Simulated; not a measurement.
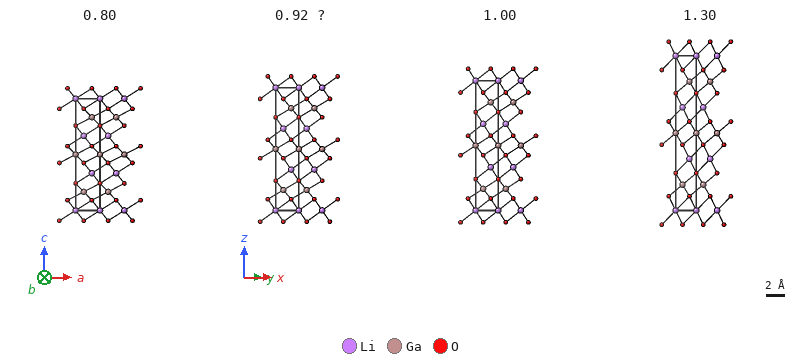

Energy scan for a crystal of LiGaO2 (R-3m), in which the ratio of the cell's length along z to its lengths across, counted as 1 for the reference, is changed at fixed volume (a c/a path), with the atoms kept at their fractional coordinates. x, y and z are the Cartesian axes of the input. The picture is a ball-and-stick view of the conventional cell (3 times the calculation's cell), repeated 2 × 2 × 1 with one cell outlined, seen along the b axis. Lengths and directions refer to the drawn axes.

All numbers below come from DFT PBE, scalar-relativistic, plane waves, PAW. (plane-wave cutoff 420 eV; k-point mesh 12 × 12 × 12; occupations gaussian; smearing width 0.05 eV; no spin polarisation). Energies (free energies at the smearing named) are counted from the cell as listed in its source, which wasn't relaxed.

| axial ratio over its reference value | E − E(ref) (meV/atom) |
| --- | --- |
| 0.80 | 167 |
| 0.85 | 93 |
| 0.92 | ? |
| 0.96 | 5 |
| 1.00 | 0 |
| 1.05 | 14 |
| 1.10 | 49 |
| 1.20 | 181 |
| 1.30 | 387 |

> Estimate the missing energy from the other rows, and compare with the calculation.

A straight line between the two neighbours gives 37 meV/atom. A cubic through the four nearest rows (0.80, 0.85, 0.96, 1.00) gives, with Lagrange weights, (−0.1400)(167) + (0.4655)(93) + (0.9545)(5) + (−0.2800)(0) = 25 meV/atom. The calculation gives 24 meV/atom, so the cubic is 1 meV/atom too high and the straight line 13 meV/atom too high, as the curve bends upwards here.

The whole profile:

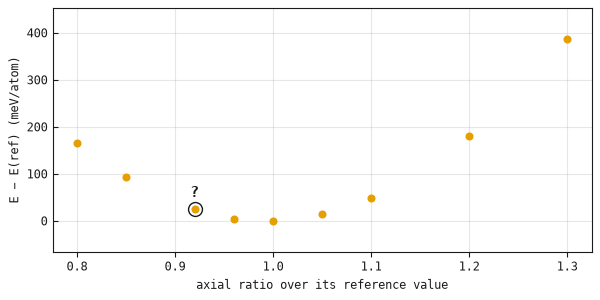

Run times: 8 of the runs behind this (PBE single point; inputs of 4 atoms) needed 5.9 to 6.4 s of wall time each (median 6 s), on one thread (processor not recorded). The program was a development build.
